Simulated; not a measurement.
**Sn₁₆O₃₁F (charge +1): single-point calculation (part 4 of 4)**

Continued. System: Sn₁₆O₃₁F (defect cell, 48 atoms in the cell, total charge +1). Method: DFT PBE, scalar-relativistic, plane waves, PAW, spin-polarised; cutoff 420 eV, 1×2×2 k-mesh, Gaussian smearing of 0.05 eV, collinear spins. The structure derives from a Materials Project entry.

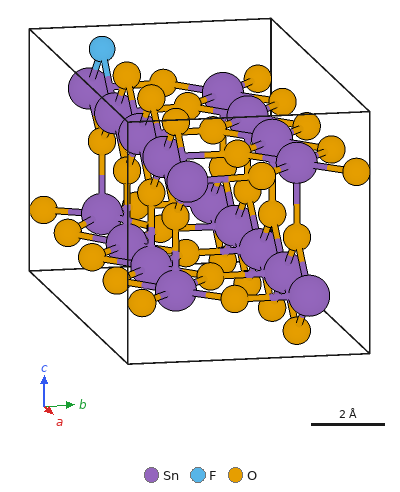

Fig. 1: The structure as given in the input (ball-and-stick view of the cell of the calculation, seen slightly off an axis). An atom can appear more than once, as a periodic image.

**What the program printed, continued**
```
  k-point 3 ↓: bands = ["-15.1507", "-12.5826", "-12.4307", "-12.3633", "-12.3613", "-12.3566", "-12.2019", "-12.1533", "-12.0685", "-12.0391", "-12.0285", "-12.0034", "-11.9838", "-11.9806", "-11.9653", "-11.8923", "-11.8851", "-11.8849", "-11.8638", "-11.8353", "-11.8251", "-11.8015", "-11.7928", "-11.7846", "-11.7694", "-11.7465", "-11.7378", "-11.7142", "-11.7035", "-11.6354", "-11.5832", "-11.5427", "-11.5259", "-11.5169", "-11.4918", "-11.4695", "-11.4428", "-11.4346", "-11.4314", "-11.4218",
      "-11.3997", "-11.3893", "-11.3814", "-11.3641", "-11.3569", "-11.3550", "-11.3464", "-11.3365", "-11.3345", "-11.3081", "-11.3027", "-11.3010", "-11.3006", "-11.2963", "-11.2896", "-11.2858", "-11.2857", "-11.2820", "-11.2802", "-11.2785", "-11.2757", "-11.2751", "-11.2584", "-11.2534", "-11.2490", "-11.2439", "-11.2238", "-11.2138", "-11.2031", "-11.2020", "-11.1651", "-11.1332", "-11.1198", "-11.1114", "-11.1052", "-11.1043", "-11.1025", "-11.0923", "-11.0858", "-11.0697",
      "-11.0677", "-9.4853", "-9.2254", "-9.2111", "-9.1563", "-9.0824", "-8.9202", "-8.8863", "-8.8835", "-8.7928", "-8.7689", "-8.7673", "-8.7486", "-8.5342", "-8.5313", "-8.4668", "-8.2844", "-7.4981", "-7.3435", "-7.3141", "-7.2627", "-7.1906", "-7.1797", "-7.0582", "-7.0416", "-6.9899", "-6.9711", "-6.9567", "-6.8609", "-6.7621", "-6.7078", "-6.6612", "1.4170", "1.4599", "1.6471", "1.9590", "2.0193", "2.1543", "2.1569", "2.1687",
      "2.2795", "2.2868", "2.3033", "2.3304", "2.4241", "2.4273", "2.4667", "2.5053", "2.8380", "3.0340", "3.3531", "3.4207", "3.4581", "3.6409", "3.7359", "3.8260", "3.8809", "3.8951", "3.9817", "3.9866", "4.1474", "4.2949", "4.6325", "4.7774", "4.7858", "5.0383", "5.4070", "5.4247", "5.4814", "5.5934", "5.6420", "5.6548", "5.6581", "5.6939", "5.7280", "5.7456", "5.7693", "5.7803", "5.8205", "5.8649",
      "6.0662", "6.2861", "6.6593", "6.6858", "6.7598", "6.8271", "6.8504", "7.0061", "7.0063", "7.0202", "7.0927", "7.0992", "7.1573", "7.1619", "7.1822", "7.1872", "7.2483", "7.2542", "7.2967", "7.3019", "7.3330", "7.3585", "7.4459", "7.4516", "7.4550", "7.4599", "7.4878", "7.5444", "7.6003", "7.6545", "7.6622", "7.6798", "7.7601", "7.7820", "7.8331", "7.8628", "7.8885", "7.9099", "7.9562", "7.9899",
      "7.9916", "8.0034", "8.0340", "8.0354", "8.1295", "8.1645", "8.1904", "8.2248", "12.1095", "12.3348", "12.5008", "12.6055", "13.1244", "13.4057", "13.4795", "13.5884", "13.6073", "13.6368", "13.6997", "13.7253", "14.3335", "14.4816", "14.4838", "14.6071", "15.1494", "15.4620", "15.4994", "15.5925", "16.0333", "16.1792", "16.2270", "16.3724", "16.6053", "17.0114", "17.0616", "17.0654", "17.0677", "17.0785", "17.1103", "17.1131",
      "17.5819", "17.6532", "17.6880", "17.6992", "17.7250", "17.7415", "17.7742", "17.7898", "18.8550", "18.9476", "19.0442", "19.1122", "19.1233", "19.2194", "19.2292", "19.3362", "19.9343"]
--- Löwdin populations: 48 sites ---
  site symbol       q [e]    m [muB]
     0     Sn     12.2711    -0.0000
     1     Sn     12.2501    -0.0000
     2     Sn     12.2654    -0.0000
     3     Sn     12.2580    -0.0000
     4     Sn     12.2502    -0.0000
     5     Sn     12.2707    -0.0000
     6     Sn     12.2582    -0.0000
     7     Sn     12.2653    -0.0000
     8     Sn     12.2518    -0.0000
     9     Sn     12.2601    -0.0000
    10     Sn     12.2720    -0.0000
    11     Sn     12.2718    -0.0000
    12     Sn     12.2631    -0.0000
    13     Sn     12.2629    -0.0000
    14     Sn     12.2747    -0.0000
    15     Sn     12.2666    -0.0000
    16      F      7.4614    -0.0000
    17      O      6.7854     0.0000
    18      O      6.7856     0.0000
    19      O      6.7853     0.0000
    20      O      6.7845     0.0000
    21      O      6.7860     0.0000
    22      O      6.7833     0.0000
    23      O      6.7866    -0.0000
    24      O      6.7895    -0.0000
    25      O      6.7795     0.0000
    26      O      6.7855    -0.0000
    27      O      6.7794     0.0000
    28      O      6.7845     0.0000
    29      O      6.7860     0.0000
    30      O      6.7833     0.0000
    31      O      6.7867    -0.0000
    32      O      6.7845     0.0000
    33      O      6.7860     0.0000
    34      O      6.7833     0.0000
    35      O      6.7866    -0.0000
    36      O      6.7846     0.0000
    37      O      6.7860     0.0000
    38      O      6.7834     0.0000
    39      O      6.7866    -0.0000
    40      O      6.7872    -0.0000
    41      O      6.7871     0.0000
    42      O      6.7869    -0.0000
    43      O      6.7872     0.0000
    44      O      6.7778     0.0000
    45      O      6.7854    -0.0000
    46      O      6.7869     0.0000
    47      O      6.7853    -0.0000
  spilling = 0.004785 (of n_electrons = 416.000000)
--- Bader charges: 48 sites ---
  site symbol  charge [e]  shift [e]    m [muB]
     0     Sn      2.4759     0.0133     0.0000
     1     Sn      2.4766     0.0131     0.0000
     2     Sn      2.4807     0.0134     0.0000
     3     Sn      2.4850     0.0136     0.0000
     4     Sn      2.4763     0.0132     0.0000
     5     Sn      2.4764     0.0133     0.0000
     6     Sn      2.4847     0.0136     0.0000
     7     Sn      2.4807     0.0134     0.0000
     8     Sn      2.4791     0.0135     0.0000
     9     Sn      2.4857     0.0136     0.0000
    10     Sn      2.4719     0.0130     0.0000
    11     Sn      2.4721     0.0130     0.0000
    12     Sn      2.4832     0.0134     0.0000
    13     Sn      2.4835     0.0135     0.0000
    14     Sn      2.4744     0.0131     0.0000
    15     Sn      2.4786     0.0134     0.0000
    16      F     -0.7609     0.0013     0.0000
    17      O     -1.2220     0.0066     0.0000
    18      O     -1.2254     0.0072     0.0000
    19      O     -1.2219     0.0066     0.0000
    20      O     -1.2209     0.0065     0.0000
    21      O     -1.2233     0.0069     0.0000
    22      O     -1.2188     0.0065     0.0000
    23      O     -1.2246     0.0068     0.0000
    24      O     -1.2277     0.0067     0.0000
    25      O     -1.2177     0.0071     0.0000
    26      O     -1.2231     0.0068     0.0000
    27      O     -1.2177     0.0071     0.0000
    28      O     -1.2208     0.0065     0.0000
    29      O     -1.2232     0.0069     0.0000
    30      O     -1.2187     0.0065     0.0000
    31      O     -1.2246     0.0068     0.0000
    32      O     -1.2208     0.0065     0.0000
    33      O     -1.2234     0.0069     0.0000
    34      O     -1.2188     0.0065     0.0000
    35      O     -1.2245     0.0068     0.0000
    36      O     -1.2208     0.0065     0.0000
    37      O     -1.2233     0.0069     0.0000
    38      O     -1.2188     0.0065     0.0000
    39      O     -1.2246     0.0068     0.0000
    40      O     -1.2234     0.0069     0.0000
    41      O     -1.2293     0.0074     0.0000
    42      O     -1.2243     0.0068     0.0000
    43      O     -1.2292     0.0075     0.0000
    44      O     -1.2195     0.0077     0.0000
    45      O     -1.2228     0.0068     0.0000
    46      O     -1.2271     0.0072     0.0000
    47      O     -1.2228     0.0068     0.0000
  estimated error of the sums over rays = 6.2e-4 e
```

**Key numbers**

- outcome: converged
- electrons treated: 416
- free energy: −114795.0285 eV
- Fermi energy: 8.971 eV
- gap on the k-point mesh: 0.49 eV
- net moment of the cell: 0.00 μB
- integrated absolute moment: 0.00 μB
- largest force (length of the vector): 0.394 eV/Å
- hardware: 4 threads of Intel Xeon @ 2.50GHz (Skylake/Cascade Lake), 32 GiB of memory available, shared host
- wall time: 3.9 min (CPU time 15 min)
- peak memory: 3.2 GiB

**Notes**

The program warns: starting moments were lost or changed. The cell is charged and computed with a neutralising background, so its energy and pressure depend on the cell and aren't those of a real crystal.
